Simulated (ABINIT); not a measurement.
# TiO2: single-point calculation

System: TiO2 (6 atoms in the cell).
Method: Kohn-Sham DFT of a periodic cell, PBE, JTH PAW PBE v2.0, no spin polarisation (ABINIT 10.8.3).

The structure derives from a Materials Project entry.

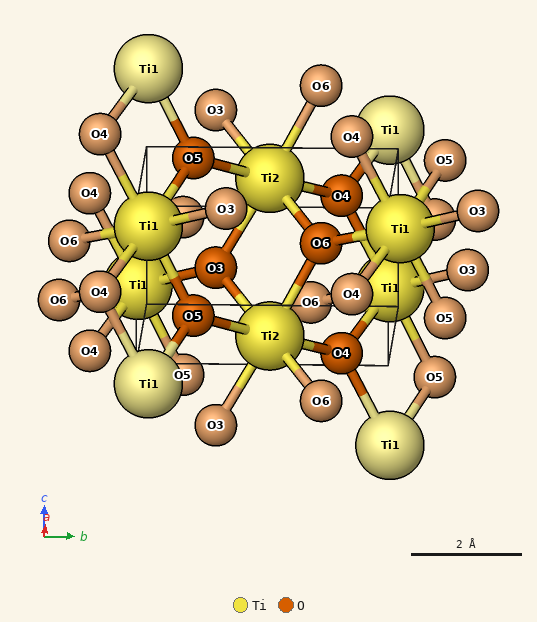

Figure 1. The structure (ball-and-stick view of the cell of the calculation, seen at an oblique angle; neighbours outside the cell are drawn fainter; atoms are numbered from 1 in the order of the input). Near neighbours in the crystal (not all of them lie inside the picture): Ti has 6 O at 1.91 to 2.02 Å; O has 3 Ti at 1.91 to 2.02 Å.

**Summary**

| quantity | value |
| --- | --- |
| outcome | converged |
| space group (tolerance 0.01 Å) | P1 (1) |
| electrons treated | 48 |
| free energy | −4959.3630 eV |
| Fermi energy | 5.663 eV |
| gap on the k-point mesh | 1.79 eV |
| pressure | 4.36 GPa |
| largest force (length of the vector) | 0.848 eV/Å |
| hardware | 1 thread of Arm Neoverse V2, 24 GiB of memory available, shared host |
| wall time | 11 min |
| peak memory | 0.38 GiB |

**Input**
```
# Pseudopotentials
pp_dirpath "./"
pseudos "Ti.GGA_PBE-JTH.xml, O.GGA_PBE-JTH.xml"

# Structure
acell 4.5998373239 4.5998373239 2.95921356 Angstrom
rprim
     1.0000000000     0.0000000000     0.0000000000
     0.0000000000     1.0000000000     0.0000000000
     0.0000000000     0.0000000000     1.0000000000
ntypat 2
znucl 22 8
natom 6
typat 1 1 2 2 2 2
xred
    -0.0071520000     0.0075740000     0.4974220000
     0.4918730000     0.5106150000    -0.0034650000
     0.3065360000     0.3035420000     0.4963890000
     0.1892690000     0.8078500000     0.0048570000
     0.7955150000     0.1941590000     0.0070300000
     0.6990960000     0.7056660000     0.5098970000
chkprim 0
chksymtnons 0
tolsym 1.0e-6

# Plane-wave basis
ecut 23.0
pawecutdg 45.0
pawxcdev 0

# k points
kptopt 1
ngkpt 6 6 9
nshiftk 1
shiftk 0.0 0.0 0.0

# Exchange and correlation
ixc 11

# Bands and occupations
nband 29
occopt 3
tsmear 0.05 eV

# SCF cycle
nstep 100
tolvrs 1.0e-9

# Output
iomode 3
prtwf 0
prtden 0
prteig 0
prtebands 0
```

Launched with:
```bash
abinit run.abi > log 2>&1
```

**Output**
```
.Version 10.8.3 of ABINIT
 Symmetries : space group P1 (#  1); Bravais aP (primitive triclinic)
================================================================================
 Values of the parameters that define the memory need of the present run
     intxc =       0    ionmov =       0      iscf =      17    lmnmax =      18
     lnmax =       6     mgfft =      40  mpssoang =       3    mqgrid =    3001
     natom =       6  nloc_mem =       2    nspden =       1   nspinor =       1
    nsppol =       1      nsym =       1    n1xccc =       1    ntypat =       2
    occopt =       3   xclevel =       2
       mpw =        2256          nfft =       43200          nkpt =         164
 PAW method is used; the additional fine FFT grid is defined by:
   mgfftf=        54    nfftf =    104976
================================================================================
================================================================================

--------------------------------------------------------------------------------
------------- Echo of variables that govern the present computation ------------
--------------------------------------------------------------------------------
 -outvars: echo values of preprocessed input variables --------
            acell      8.6924327659E+00  8.6924327659E+00  5.5921031765E+00 Bohr
              amu      4.78800000E+01  1.59994000E+01
          chkprim           0
      chksymtnons           0
             ecut      2.30000000E+01 Hartree
                       outvar_i_n : Printing only first  50 k-points.
              ixc          11
                       outvar_i_n : Printing only first  50 k-points.
         kptrlatt        6    0    0      0    6    0      0    0    9
          kptrlen      5.03289286E+01
            natom           6
            nband          29
            ngfft          40      40      27
          ngfftdg          54      54      36
             nkpt         164
            nstep         100
             nsym           1
           ntypat           2
                       prtocc : prtvol=0, do not print more k-points.
           occopt           3
        pawecutdg      4.50000000E+01 Hartree
         pawxcdev           0
           prtden           0
        prtebands           0
           prteig           0
            prtwf           0
          spgroup           1
           tolsym      1.00000000E-06
           tolvrs      1.00000000E-09
           tsmear      1.83746611E-03 Hartree
            typat      1  1  2  2  2  2
           useylm           1
                       outvars : Printing only first  50 k-points.
           xangst     -3.2898036541E-02  3.4839167891E-02  1.4719779274E+00
                       2.2625357840E+00  2.3487459351E+00 -1.0253674985E-02
                       1.4100157339E+00  1.3962438210E+00  1.4689210598E+00
                       8.7060661046E-01  3.7159785821E+00  1.4372900261E-02
                       3.6592395887E+00  8.9309981497E-01  2.0803271327E-02
                       3.2157278738E+00  3.2459488050E+00  1.5088941166E+00
            xcart     -6.2168279142E-02  6.5836485769E-02  2.7816351462E+00
                       4.2755729819E+00  4.4384865568E+00 -1.9376637506E-02
                       2.6645435703E+00  2.6385184266E+00  2.7758585037E+00
                       1.6452080572E+00  7.0221818099E+00  2.7160845128E-02
                       6.9149606518E+00  1.6877140534E+00  3.9312485331E-02
                       6.0768449769E+00  6.1339542602E+00  2.8513966334E+00
             xred     -7.1520000000E-03  7.5740000000E-03  4.9742200000E-01
                       4.9187300000E-01  5.1061500000E-01 -3.4650000000E-03
                       3.0653600000E-01  3.0354200000E-01  4.9638900000E-01
                       1.8926900000E-01  8.0785000000E-01  4.8570000000E-03
                       7.9551500000E-01  1.9415900000E-01  7.0300000000E-03
                       6.9909600000E-01  7.0566600000E-01  5.0989700000E-01
            znucl       22.00000    8.00000

================================================================================

 chkinp: Checking input parameters for consistency.

================================================================================
== DATASET  1 ==================================================================

--- !DatasetInfo
iteration_state: {dtset: 1, }
dimensions: {natom: 6, nkpt: 164, mband: 29, nsppol: 1, nspinor: 1, nspden: 1, mpw: 2256, }
cutoff_energies: {ecut:  23.0, pawecutdg:  45.0, }
electrons: {nelect:   4.80000000E+01, charge:   0.00000000E+00, occopt:   3.00000000E+00, tsmear:   1.83746611E-03, }
meta: {optdriver: 0, ionmov: 0, optcell: 0, iscf: 17, paral_kgb: 0, }
...

 Exchange-correlation functional for the present dataset will be:
  GGA: Perdew-Burke-Ernzerhof functional - ixc=11
  J.P.Perdew, K.Burke, M.Ernzerhof, PRL 77, 3865 (1996)

 Real(R)+Recip(G) space primitive vectors, cartesian coordinates (Bohr,Bohr^-1):
 R(1)=  8.6924328  0.0000000  0.0000000  G(1)=  0.1150426  0.0000000  0.0000000
 R(2)=  0.0000000  8.6924328  0.0000000  G(2)=  0.0000000  0.1150426  0.0000000
 R(3)=  0.0000000  0.0000000  5.5921032  G(3)=  0.0000000  0.0000000  0.1788236
 Unit cell volume ucvol=  4.2253030E+02 bohr^3
 Angles (23,13,12)=  9.00000000E+01  9.00000000E+01  9.00000000E+01 degrees

 Coarse grid specifications (used for wave-functions):

 getcut: wavevector=  0.0000  0.0000  0.0000  ngfft=  40  40  27
         ecut(hartree)=     23.000   => boxcut(ratio)=   2.13152

 Fine grid specifications (used for densities):

 getcut: wavevector=  0.0000  0.0000  0.0000  ngfft=  54  54  36
         ecut(hartree)=     45.000   => boxcut(ratio)=   2.05722

--- Pseudopotential description ------------------------------------------------
- pspini: atom type   1  psp file is ./Ti.GGA_PBE-JTH.xml
 Pseudopotential format is: paw10
 basis_size (lnmax)=  6 (lmn_size= 18), orbitals=   0   0   1   1   2   2
 Spheres core radius: rc_sph= 2.30802695
 Shapefunction is BESSEL type: shapef(r,l)=aa(1,l)*jl(q(1,l)*r)+aa(2,l)*jl(q(2,l)*r)
 Radius for shape functions =  2.01037111
 Compensation charge density is not taken into account in XC energy/potential

- pspini: atom type   2  psp file is ./O.GGA_PBE-JTH.xml
 Pseudopotential format is: paw10
 basis_size (lnmax)=  4 (lmn_size=  8), orbitals=   0   0   1   1
 Spheres core radius: rc_sph= 1.41465230
 Shapefunction is SIN type: shapef(r)=[sin(pi*r/rshp)/(pi*r/rshp)]**2
 Radius for shape functions =  1.20231231
 Compensation charge density is not taken into account in XC energy/potential

   3.32921600E+03                                ecore*ucvol(ha*bohr**3)
--------------------------------------------------------------------------------

================================================================================

--- !BeginCycle
iteration_state: {dtset: 1, }
solver: {iscf: 17, nstep: 100, nline: 4, wfoptalg: 10, }
tolerances: {tolvrs: 1.00E-09, }
...

     iter   Etot(hartree)      deltaE(h)  residm     nres2
 ETOT  1  -179.19045527326    -1.792E+02 6.529E+00 2.528E+01
 ETOT  2  -182.37563786991    -3.185E+00 1.754E-01 4.182E+01
 ETOT  3  -182.61737070128    -2.417E-01 1.198E-01 1.170E+02
 ETOT  4  -182.45089092509     1.665E-01 2.921E-02 7.259E+01
 ETOT  5  -182.26207109846     1.888E-01 3.516E-02 1.747E+01
 ETOT  6  -182.26066928193     1.402E-03 6.005E-02 4.003E+00
 ETOT  7  -182.28979214136    -2.912E-02 1.129E-02 2.214E+01
 ETOT  8  -182.29029968327    -5.075E-04 9.918E-03 2.170E+01
 ETOT  9  -182.27087696910     1.942E-02 6.598E-03 1.010E+01
 ETOT 10  -182.25328737939     1.759E-02 9.182E-03 5.260E-01
 ETOT 11  -182.25386024627    -5.729E-04 1.513E-03 4.359E-01
 ETOT 12  -182.25332517906     5.351E-04 8.790E-03 6.026E-02
 ETOT 13  -182.25324528955     7.989E-05 9.691E-04 1.249E-02
 ETOT 14  -182.25322903453     1.626E-05 8.281E-04 4.823E-04
 ETOT 15  -182.25323002869    -9.942E-07 1.930E-04 1.333E-04
 ETOT 16  -182.25323035580    -3.271E-07 1.761E-04 1.627E-04
 ETOT 17  -182.25323018396     1.718E-07 2.009E-04 4.515E-05
 ETOT 18  -182.25323013036     5.361E-08 2.249E-04 1.462E-05
 ETOT 19  -182.25323011590     1.445E-08 1.837E-04 2.296E-07
 ETOT 20  -182.25323011707    -1.171E-09 2.059E-04 3.159E-07
 ETOT 21  -182.25323011665     4.248E-10 1.007E-04 4.384E-08
 ETOT 22  -182.25323011666    -1.302E-11 2.730E-04 6.353E-09
 ETOT 23  -182.25323011668    -2.032E-11 1.098E-04 3.169E-09
 ETOT 24  -182.25323011669    -2.018E-12 1.138E-04 2.231E-10

 At SCF step   24       nres2   =  2.23E-10 < tolvrs=  1.00E-09 =>converged.

 Cartesian components of stress tensor (hartree/bohr^3)
  sigma(1 1)= -1.57625330E-04  sigma(3 2)=  1.97029038E-05
  sigma(2 2)= -1.52018047E-04  sigma(3 1)=  1.08921059E-05
  sigma(3 3)= -1.35416183E-04  sigma(2 1)= -6.24164356E-06

--- !ResultsGS
iteration_state: {dtset: 1, }
comment   : Summary of ground state results
lattice_vectors:
- [  8.6924328,   0.0000000,   0.0000000, ]
- [  0.0000000,   8.6924328,   0.0000000, ]
- [  0.0000000,   0.0000000,   5.5921032, ]
lattice_lengths: [   8.69243,    8.69243,    5.59210, ]
lattice_angles: [ 90.000,  90.000,  90.000, ] # degrees, (23, 13, 12)
lattice_volume:   4.2253030E+02
convergence: {deltae: -2.018E-12, res2:  2.231E-10, residm:  1.138E-04, diffor: null, }
etotal    :  -1.82253230E+02
entropy   :   0.00000000E+00
fermie    :   2.08114507E-01
cartesian_stress_tensor: # hartree/bohr^3
- [ -1.57625330E-04,  -6.24164356E-06,   1.08921059E-05, ]
- [ -6.24164356E-06,  -1.52018047E-04,   1.97029038E-05, ]
- [  1.08921059E-05,   1.97029038E-05,  -1.35416183E-04, ]
pressure_GPa:   4.3647E+00
xred      :
- [ -7.1520E-03,   7.5740E-03,   4.9742E-01, Ti]
- [  4.9187E-01,   5.1062E-01,  -3.4650E-03, Ti]
- [  3.0654E-01,   3.0354E-01,   4.9639E-01,  O]
- [  1.8927E-01,   8.0785E-01,   4.8570E-03,  O]
- [  7.9551E-01,   1.9416E-01,   7.0300E-03,  O]
- [  6.9910E-01,   7.0567E-01,   5.0990E-01,  O]
cartesian_forces: # hartree/bohr
- [ -5.91454767E-04,   1.99225950E-03,   3.46649921E-04, ]
- [  1.06831509E-03,  -1.65414722E-03,  -5.38224603E-04, ]
- [  1.10554232E-03,   8.55661408E-03,   4.89651127E-03, ]
- [  6.96632203E-03,  -4.60129287E-03,  -3.13179888E-05, ]
- [  2.52072594E-03,   7.57235316E-03,  -1.70554147E-03, ]
- [ -1.10694506E-02,  -1.18657867E-02,  -2.96807713E-03, ]
force_length_stats: {min:   2.04136863E-03, max:   1.64966394E-02, mean:   7.84586443E-03, }
...

 Integrated electronic density in atomic spheres:
 ------------------------------------------------
 Atom  Sphere_radius  Integrated_density
    1        2.30803         10.36600629
    2        2.30803         10.30453020
    3        1.41465          4.59438791
    4        1.41465          4.59934497
    5        1.41465          4.59622586
    6        1.41465          4.59529870

================================================================================

 ----iterations are completed or convergence reached----

 Mean square residual over all n,k,spin=   19.152E-08; max=  11.379E-05
 reduced coordinates (array xred) for    6 atoms
      -0.007152000000      0.007574000000      0.497422000000
       0.491873000000      0.510615000000     -0.003465000000
       0.306536000000      0.303542000000      0.496389000000
       0.189269000000      0.807850000000      0.004857000000
       0.795515000000      0.194159000000      0.007030000000
       0.699096000000      0.705666000000      0.509897000000
 rms dE/dt=  4.5552E-02; max dE/dt=  1.0311E-01; dE/dt below (all hartree)
    1       0.005216472640     -0.017350234158     -0.002117599465
    2      -0.009210965274      0.014345911058      0.002830710173
    3      -0.009534560416     -0.074410444980     -0.027560893559
    4      -0.060478994010      0.039963776493     -0.000003963916
    5      -0.021835948914     -0.065854823074      0.009358466510
    6       0.096295747021      0.103109900302      0.016418696214

 cartesian coordinates (angstrom) at end:
    1     -0.03289803654053     0.03483916789122     1.47197792744232
    2      2.26253578401866     2.34874593514320    -0.01025367498540
    3      1.41001573391901     1.39624382097125     1.46892105983484
    4      0.87060661045723     3.71597858211261     0.01437290026092
    5      3.65923958872231     0.89309981497110     0.02080327132680
    6      3.21572787378919     3.24594880500722     1.50889411660332

 cartesian forces (hartree/bohr) at end:
    1     -0.00059145476727     0.00199225950099     0.00034664992094
    2      0.00106831509259    -0.00165414721503    -0.00053822460318
    3      0.00110554231663     0.00855661407918     0.00489651126847
    4      0.00696632202766    -0.00460129286744    -0.00003131798881
    5      0.00252072594005     0.00757235315521    -0.00170554146607
    6     -0.01106945060966    -0.01186578665291    -0.00296807713134
 frms,max,avg= 5.3513501E-03 1.1865787E-02  -8.662E-06  3.756E-06  3.203E-05 h/b

 cartesian forces (eV/Angstrom) at end:
    1     -0.03041382697224     0.10244610255991     0.01782545563751
    2      0.05493497081418    -0.08505966976449    -0.02767662188111
    3      0.05684927164235     0.43999878684680     0.25178873301636
    4      0.35822268161119    -0.23660799246842    -0.00161043573496
    5      0.12962093946646     0.38938605516582    -0.08770246841144
    6     -0.56921403656194    -0.61016328233963    -0.15262466262636
 frms,max,avg= 2.7517748E-01 6.1016328E-01  -4.454E-04  1.932E-04  1.647E-03 e/A
 length scales=  8.692432765900  8.692432765900  5.592103176473 bohr
              =  4.599837323900  4.599837323900  2.959213560000 angstroms
 Fermi (or HOMO) energy (hartree) =   0.20811   Average Vxc (hartree)=  -0.40713
 Eigenvalues (hartree) for nkpt= 164  k points:
 kpt#   1, nband= 29, wtk=  0.00309, kpt=  0.0000  0.0000  0.0000 (reduced coord)
  -1.91741   -1.91260   -1.04606   -1.04500   -1.03915   -1.03887   -1.03801   -1.03451
  -0.49383   -0.45069   -0.42515   -0.42364   -0.03609   -0.02045   -0.00551    0.03525
   0.03798    0.08078    0.08238    0.10222    0.14871    0.15730    0.15805    0.17592
   0.24270    0.25341    0.26306    0.26636    0.26856
      occupation numbers for kpt#   1
   2.00000    2.00000    2.00000    2.00000    2.00000    2.00000    2.00000    2.00000
   2.00000    2.00000    2.00000    2.00000    2.00000    2.00000    2.00000    2.00000
   2.00000    2.00000    2.00000    2.00000    2.00000    2.00000    2.00000    2.00000
   0.00000    0.00000    0.00000    0.00000    0.00000
 prteigrs : prtvol=0 or 1, do not print more k-points.

--- !EnergyTerms
iteration_state     : {dtset: 1, }
comment             : Components of total free energy in Hartree
kinetic             :  4.57897085773607E+01
hartree             :  4.17386334560660E+01
xc                  : -1.84093705364651E+01
Ewald energy        : -1.32092146341405E+02
psp_core            :  7.87923614760158E+00
local_psp           : -1.31114450341203E+02
PAW spherical_terms :  3.95515669709195E+00
internal            : -1.82253232340953E+02
'-kT*entropy'       : -2.60803811058803E-11
total_energy        : -1.82253232340979E+02
total_energy_eV     : -4.95936309980889E+03
...

--- !EnergyTermsDC
iteration_state     : {dtset: 1, }
comment             : '"Double-counting" decomposition of free energy'
band_energy         : -2.20891583335472E+01
Ewald energy        : -1.32092146341405E+02
psp_core            :  7.87923614760158E+00
xc_dc               : -3.74150271431281E+01
PAW spherical_terms :  1.46386555381970E+00
internal            : -1.82253230116659E+02
'-kT*entropy'       : -2.60803811058803E-11
total_energy_dc     : -1.82253230116685E+02
total_energy_dc_eV  : -4.95936303928279E+03
...

--- !EnergyTermsWithPAWCore
iteration_state     : {dtset: 1, }
comment             : 'Components of total free energy, including PAW core contributions'
Total energy        : -2.00902172764895E+03
Total energy DC     : -2.00902172542466E+03
Total energy (eV)   : -5.46682662076238E+04
Total energy DC (eV): -5.46682661470977E+04
...

 Cartesian components of stress tensor (hartree/bohr^3)
  sigma(1 1)= -1.57625330E-04  sigma(3 2)=  1.97029038E-05
  sigma(2 2)= -1.52018047E-04  sigma(3 1)=  1.08921059E-05
  sigma(3 3)= -1.35416183E-04  sigma(2 1)= -6.24164356E-06

-Cartesian components of stress tensor (GPa)         [Pressure=  4.3647E+00 GPa]
- sigma(1 1)= -4.63749732E+00  sigma(3 2)=  5.79679444E-01
- sigma(2 2)= -4.47252537E+00  sigma(3 1)=  3.20456820E-01
- sigma(3 3)= -3.98408165E+00  sigma(2 1)= -1.83635493E-01

== END DATASET(S) ==============================================================
================================================================================

 -outvars: echo values of variables after computation  --------
            acell      8.6924327659E+00  8.6924327659E+00  5.5921031765E+00 Bohr
           etotal     -1.8225323012E+02
            fcart     -5.9145476727E-04  1.9922595010E-03  3.4664992094E-04
                       1.0683150926E-03 -1.6541472150E-03 -5.3822460318E-04
                       1.1055423166E-03  8.5566140792E-03  4.8965112685E-03
                       6.9663220277E-03 -4.6012928674E-03 -3.1317988811E-05
                       2.5207259400E-03  7.5723531552E-03 -1.7055414661E-03
                      -1.1069450610E-02 -1.1865786653E-02 -2.9680771313E-03
           strten     -1.5762533018E-04 -1.5201804738E-04 -1.3541618286E-04
                       1.9702903832E-05  1.0892105935E-05 -6.2416435558E-06
           xangst     -3.2898036541E-02  3.4839167891E-02  1.4719779274E+00
                       2.2625357840E+00  2.3487459351E+00 -1.0253674985E-02
                       1.4100157339E+00  1.3962438210E+00  1.4689210598E+00
                       8.7060661046E-01  3.7159785821E+00  1.4372900261E-02
                       3.6592395887E+00  8.9309981497E-01  2.0803271327E-02
                       3.2157278738E+00  3.2459488050E+00  1.5088941166E+00
             xred     -7.1520000000E-03  7.5740000000E-03  4.9742200000E-01
                       4.9187300000E-01  5.1061500000E-01 -3.4650000000E-03
                       3.0653600000E-01  3.0354200000E-01  4.9638900000E-01
                       1.8926900000E-01  8.0785000000E-01  4.8570000000E-03
                       7.9551500000E-01  1.9415900000E-01  7.0300000000E-03
                       6.9909600000E-01  7.0566600000E-01  5.0989700000E-01
 Calculation completed.
```

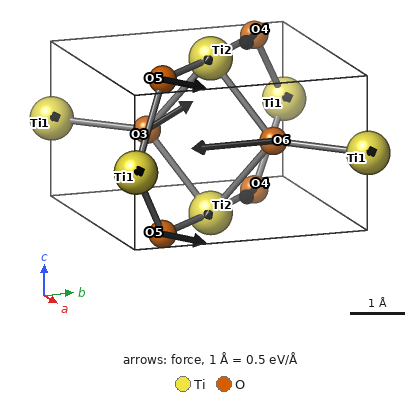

Figure 2. Forces on the atoms as black arrows (ball-and-stick view of the cell of the calculation, seen slightly off an axis; atoms are numbered from 1 in the order of the input). The largest act on O6 (0.85 eV/Å); O3 (0.51 eV/Å); O4 (0.43 eV/Å); O5 (0.42 eV/Å). The geometry is not a stationary point of this energy.
